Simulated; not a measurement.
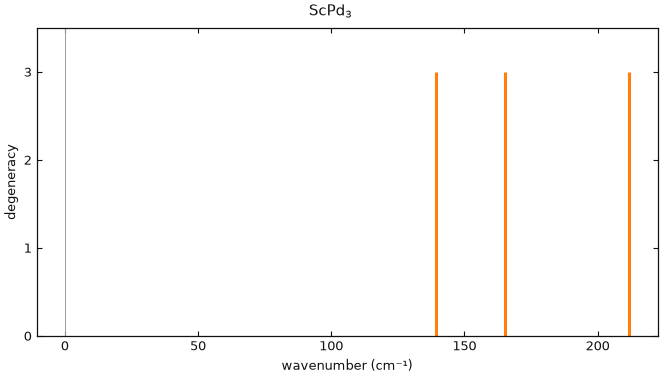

The plot gives the computed zone-centre optical phonon frequencies (the three acoustic modes are left out) for ScPd₃, space group Pm-3m (No. 221).

Cell as given: a = 3.929 Å, b = 3.929 Å, c = 3.929 Å, α = 90.00°, β = 90.00°, γ = 90.00°; 4 atoms.

Calculation: harmonic phonon frequencies at the zone centre with atoms at rest in the given cell, without the long-range term of polar modes, the three translations left out, imaginary frequencies are negative; plane waves with PAW datasets, Γ-centred k mesh. Level: LDA, no spin polarisation.

wave cutoff 420 eV; k mesh 12×12×12; occupations Fermi–Dirac; smearing width 0.15 eV; volume relative to the relaxed cell 1.02; phonon method linear response.

This calculation gives: highest mode 211.9 cm⁻¹ and lowest optical mode 139.3 cm⁻¹.

Now the cell is compressed by 3.0 % in volume, to 14.71 Å³/atom. Predict the effect.

The highest mode rises from 211.9 to 229.5 cm⁻¹ (+8.3 %) and the lowest optical mode rises from 139.3 to 148.9 cm⁻¹ (+6.9 %). The shift of the highest mode amounts to a Grüneisen parameter of 2.64.

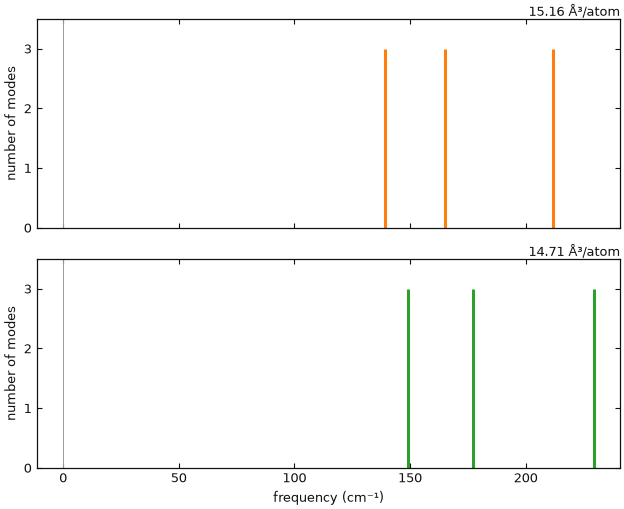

The two results together.

For both, limits of the calculation: metal sensitive to the k mesh.

Time and hardware: of two timed runs behind this (LDA phonon), the shorter took 5.9 min of wall time and the longer 10 min, on one thread of Arm Neoverse V1. Launch command: `dft run input.yaml --threads 1 --pin off --max-ram 3072MiB --backend cpu --events-out ev --progress --plain --runs-dir out`. The hosts were shared with other jobs. The program was a development build.
